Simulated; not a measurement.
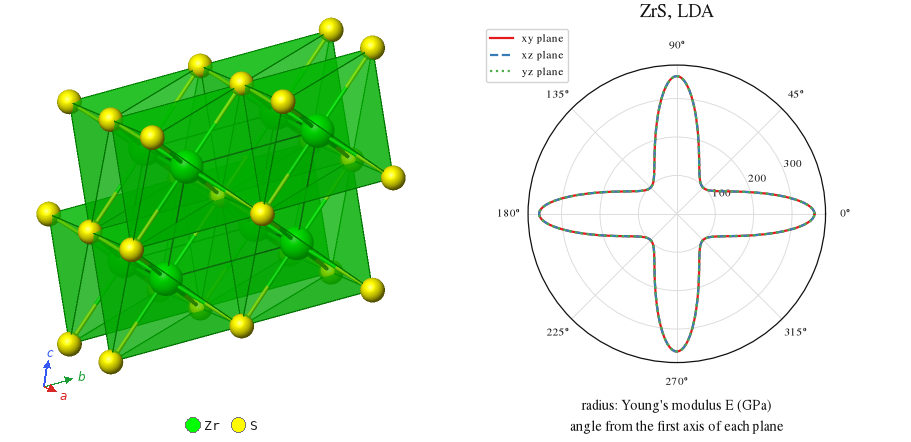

Plotted: Young's modulus as a function of direction in the xy, xz and yz planes for ZrS, space group Fm-3m (No. 225). The cell is drawn beside the plot.

Starting cell:
```
CELL_PARAMETERS angstrom
0.00000 2.56823 2.56823
2.56823 0.00000 2.56823
2.56823 2.56823 0.00000
ATOMIC_POSITIONS crystal
Zr 0.00000 0.00000 0.00000
S 0.50000 0.50000 0.50000
```

Method: elastic stress-strain coefficients at zero temperature from small strains of the given cell, Voigt order xx yy zz yz xz xy, Cartesian axes of the cell vectors; plane waves with PAW datasets, Γ-centred k mesh. Level: LDA, no spin polarisation.

wave cutoff 420 eV; k mesh 14×14×14; occupations Fermi–Dirac; smearing width 0.15 eV; ions relaxed; strain amplitude 0.005.

This calculation gives: bulk modulus 154.8 GPa, shear modulus 60.9 GPa, least Young's modulus over all directions 77.6 GPa and largest 358.6 GPa.

Now the level changes from LDA to PBEsol, and the cell is that level's own (17.26 against 16.94 Å³/atom). What happens?

The bulk modulus falls from 154.8 to 146.7 GPa (−5.2 %), the shear modulus falls from 60.9 to 56.9 GPa (−6.6 %), the least Young's modulus over all directions falls from 77.6 to 72.3 GPa (−6.8 %) and the largest falls from 358.6 to 337.0 GPa (−6.0 %).

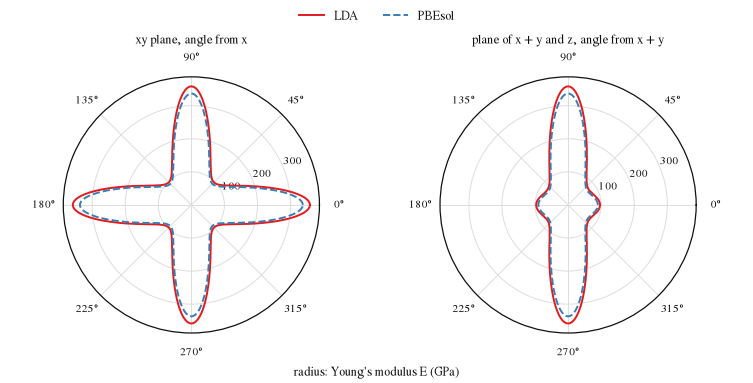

The two results together.

For both, limits of the calculation: metal sensitive to the k mesh.

Wall times with 2 atoms in the input: LDA elastic-constant run, 34 s; PBEsol elastic-constant run, 38 s. They ran on one thread of Intel Xeon 6975P-C (Granite Rapids). Launch command: `dft run input.yaml --threads 1 --pin off --max-ram 3072MiB --backend cpu --events-out ev --progress --plain --runs-dir out`. Each time covers all that its run computed. The hosts were shared, and the program was a development build.
